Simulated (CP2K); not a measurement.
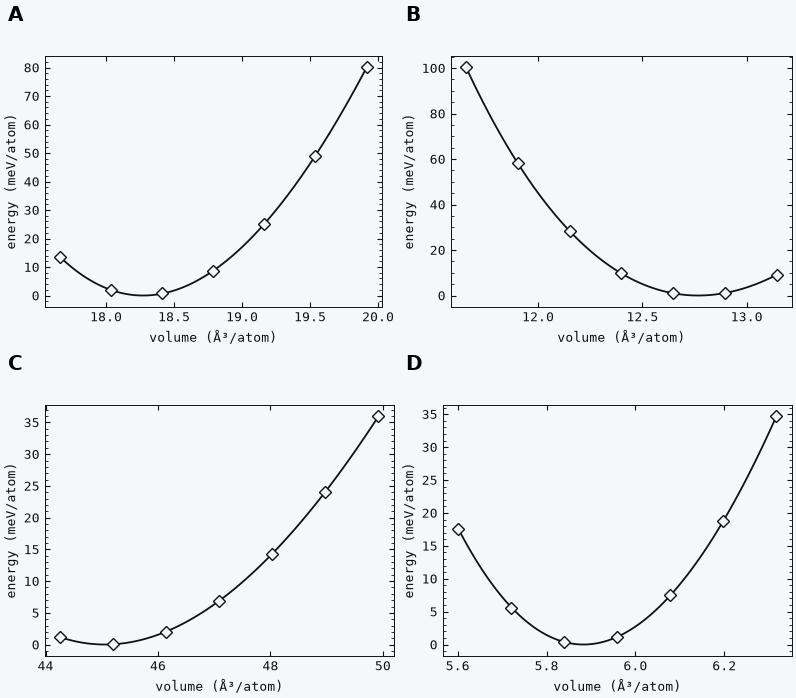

Each panel shows the energy against volume for one of these solids: BN, F-43m (No. 216); SiRu, Pm-3m (No. 221); SnTe, F-43m (No. 216); Ta, Fm-3m (No. 225).

Computed with CP2K 2026.2: DFT in Gaussian orbitals with a plane-wave density, no spin polarisation; energies at scaled volumes of the given cell, shape and fractions fixed, counted from the fit's minimum, third-order Birch-Murnaghan fit. Level: r2SCAN.

> Which panel belongs to which solid?

A is Ta (energy from 0.74 meV/atom to 80.04 meV/atom, V0 18.27 Å³/atom, B0 201 GPa); B is SiRu (energy from 0.97 meV/atom to 100.30 meV/atom, V0 12.77 Å³/atom, B0 278 GPa); C is SnTe (energy from 0.03 meV/atom to 35.94 meV/atom, V0 45.06 Å³/atom, B0 25.8 GPa); D is BN (energy from 0.38 meV/atom to 34.66 meV/atom, V0 5.883 Å³/atom, B0 387 GPa).

Cost: 4 timed runs behind this (r2SCAN equation of state) took 2.4 to 22 min of wall time each, on one thread of Arm Neoverse V1 or Intel Xeon Platinum 8259CL (Skylake/Cascade Lake). The hosts were shared with other jobs.
